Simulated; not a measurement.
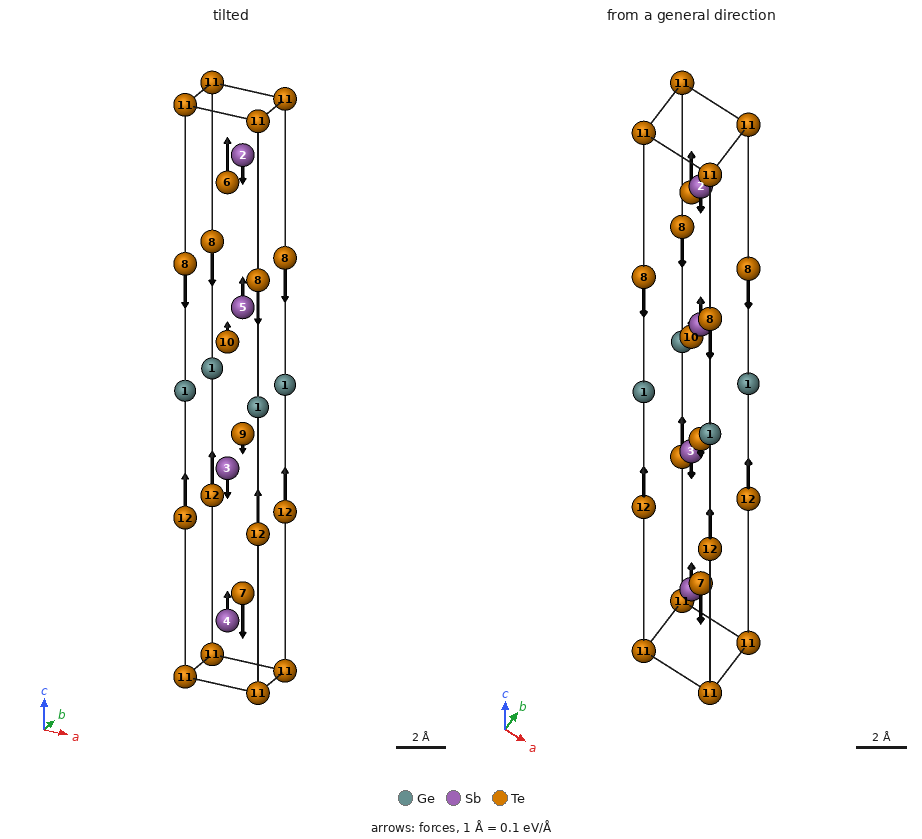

The figure gives a spheres-only picture of the atoms, viewed slightly off an axis and from a general direction. One simulation cell is outlined, and atoms on its boundary appear in each equivalent place. The arrows are the computed forces on the atoms.

System: GeSb4Te7. Theory: DFT, HSE06, plane waves, PAW. Numerical settings: a plane-wave cutoff of 420 eV, a 6×6×1 grid in reciprocal space, no spin polarisation.

Are the forces small enough to call this converged?

Answer. No. The atoms still feel forces of up to about 0.15 eV/Å, above a usual threshold of 0.01 to 0.03 eV/Å.

Name the atom under the greatest force.

Answer. Te6, Te7, Te8 and Te12, about 0.15 eV/Å.

The model was built from a structure listed in the Materials Project. Earlier steps of the study may have refined or changed the cell and positions. An electronic-structure calculation with the program was run on it.

The HSE06 single point behind this (12 atoms in its input) needed 6.7 min on 4 threads of Arm Neoverse V2, with a peak memory of 6.6 GiB. The host was shared, so the time is rough. The program was a development build.
